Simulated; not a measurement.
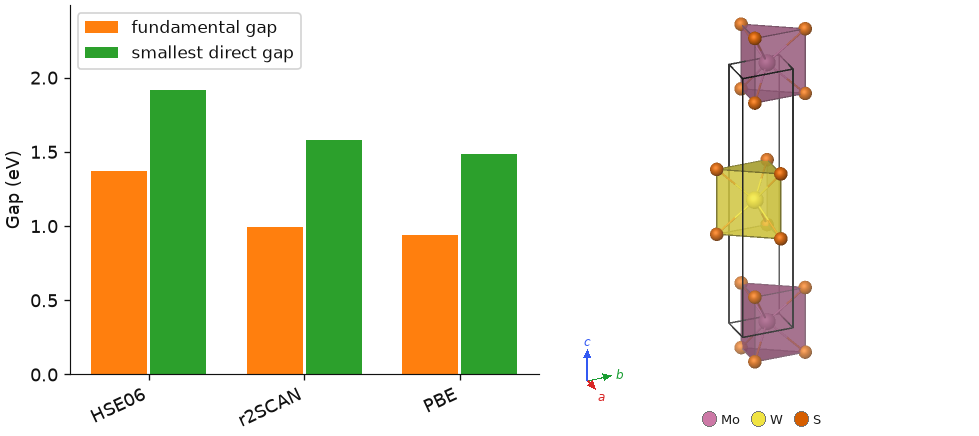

Gaps of MoWS$_{4}$, space group P-6m2 (No. 187), 6 atoms in the cell, at several levels of theory on one cell (plane waves and PAW; edges over the mesh and the special points).

How does the gap depend on the level, and does its kind change?

Answer. In rising order: PBE 0.94 eV, r2SCAN 0.99 eV and HSE06 1.37 eV. It is indirect at every level.

Run times: 3 timed runs behind this (inputs of 6 atoms) needed 4.1 to 69 s of wall time each, on 4 threads of Arm Neoverse V1. The hosts were shared, so the times are rough. The program was a development build.
